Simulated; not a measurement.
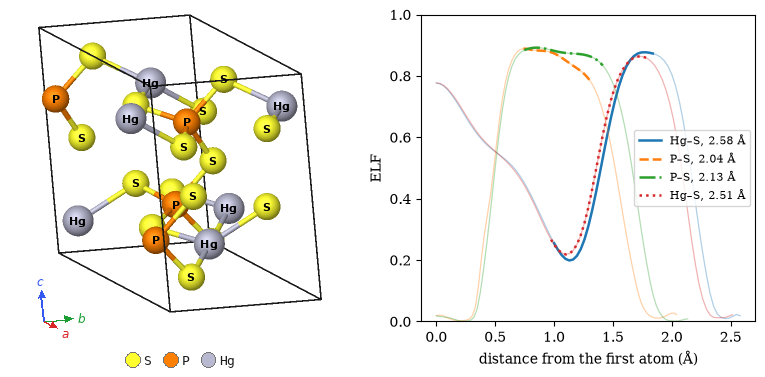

The picture shows: Hg$_{2}$P$_{2}$S$_{7}$. ELF along straight lines between neighbouring atoms. Thin, pale parts lie inside the atomic spheres. The structure is drawn too.

Space group C2; not relaxed (largest force 0.8 eV/Å).

Level of theory: DFT, PAW plane waves, r2SCAN.

Core electrons are frozen (PAW), and the valence fields are smoothed inside the atomic spheres.

Question: Compare the contacts.

Answer: Hg–S (2.58 Å): the ELF peaks at about 0.90 in the valence shell of S, 0.8 Å from its nucleus, and drops to about 0.20 between the two atoms.
P–S (2.04 Å): the ELF peaks at about 0.90 between the atoms: localised, covalent bonding.
P–S (2.13 Å): the ELF peaks at about 0.90 between the atoms, as expected for localised, covalent bonding.
Hg–S (2.51 Å): the ELF peaks at about 0.85 in the valence shell of S, 0.8 Å from its nucleus, and drops to about 0.20 between the two atoms.

Time and hardware: the run behind this (11 atoms in its input) needed 86 s of wall time on one thread (processor not recorded). The program was a development build.
